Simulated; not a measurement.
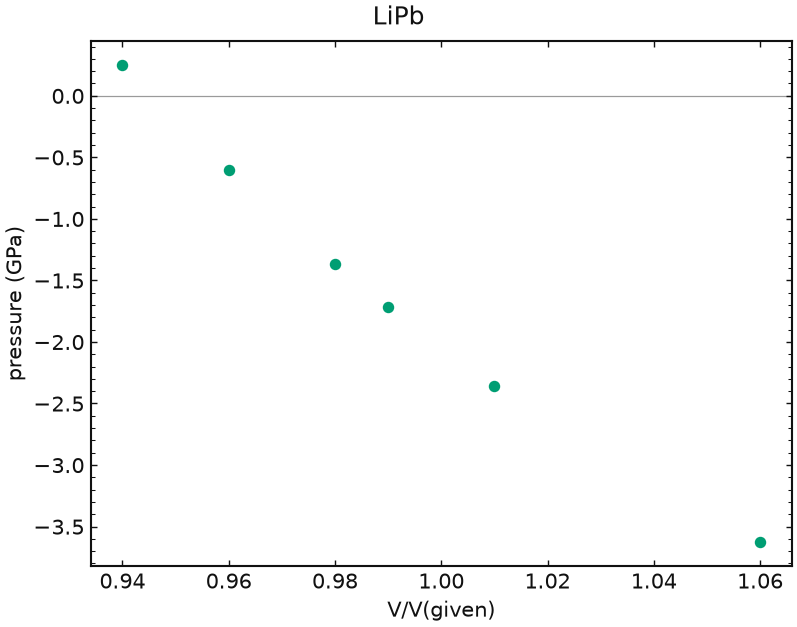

The picture above shows the pressure against V/V(given) for LiPb, space group Pm-3m (No. 221).

Cell as given: a = 3.522 Å, b = 3.522 Å, c = 3.522 Å, α = 90.00°, β = 90.00°, γ = 90.00°; 2 atoms.

Calculation: periodic Kohn-Sham DFT of a crystal at fixed atoms, scaled to the stated factor times the given cell; pressure positive in compression. Level: LDA, no spin-orbit coupling.

method frozen-core PAW; relativity scalar; k mesh 10×10×10; occupations Fermi–Dirac; smearing width 0.03 eV; wave cutoff 420 eV; PAW set soft_2.

V(given) is 21.84 Å³/atom.

The points at V/V(given) 1.00, 1.02 and 1.04 are left out of the plot. What values does the calculation give there?

| V/V(given) | pressure (GPa) |
| --- | --- |
| 1.00 | −2.046 |
| 1.02 | −2.644 |
| 1.04 | −3.170 |

Caveats: PAW files made with PBE; no spin-orbit coupling on heavy atoms.

Timing: 9 timed runs behind this (inputs of 2 atoms) needed 2.8 to 12 s of wall time each (median 3.7 s), on one thread of Intel Xeon Platinum 8488C (Sapphire Rapids). The hosts were shared, and the program was a development build.
